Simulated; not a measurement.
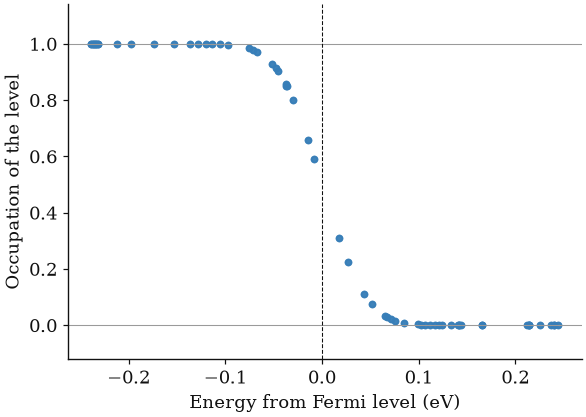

Occupations of the one-electron levels of the k mesh against their energy, from a run on VS2, space group P-3m1 (No. 164), 3 atoms in the cell, with the program.

Name the smearing function and its width.

Answer. Gaussian smearing with a width of 0.05 eV. The occupations stay between 0 and 1 and die off fast, as an error function; the slope at the Fermi level is 1/(√π × width).

Time and hardware: the run behind this (3 atoms in its input) took 21 s (wall time) on one thread of Arm Neoverse V1. The host was shared, so the time is rough. The program was a development build.
